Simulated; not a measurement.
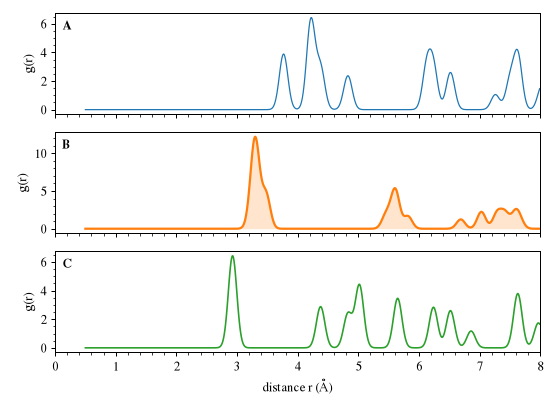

Element-resolved g(r), computed from the atomic positions of CaSn, each distance broadened by a Gaussian of σ = 0.07 Å. Basis of the simulation: the input geometry of an electronic-structure calculation (not necessarily at equilibrium).

```
Ca Sn
1.0
     4.82752    0.00000    0.00000
     0.00000   11.50730    0.00000
     0.00000    0.00000    4.38321
Ca Sn
4 4
Direct
  0.50000 0.36669 0.75000
  0.00000 0.13331 0.25000
  0.00000 0.86669 0.75000
  0.50000 0.63331 0.25000
  0.50000 0.08435 0.75000
  0.00000 0.41565 0.25000
  0.00000 0.58435 0.75000
  0.50000 0.91565 0.25000
```

The panels are unlabelled. Name the pair for each.

Answer. panel A is Ca–Ca (first distance 3.77 Å); panel B is Ca–Sn (first distance 3.25 Å); panel C is Sn–Sn (first distance 2.93 Å).

Tabulate the first and second shells, merging distances less than 0.12 Å apart and averaging over sites.

Answer.
| pair | first shell (Å) | neighbours in it | second shell (Å) | neighbours in the second |
| --- | --- | --- | --- | --- |
| Ca–Ca | 3.77 | 2 Ca per Ca | 4.22 | 4 |
| Ca–Sn | 3.25–3.31 | 5 Sn per Ca | 3.48 | 2 |
| Sn–Sn | 2.93 | 2 Sn per Sn | 4.38 | 2 |

Time and hardware: the LDA cell relaxation behind this (4 atoms in its input) was stopped at its time limit after 3.2 min of wall time on one thread (processor not recorded). The program was a development build.
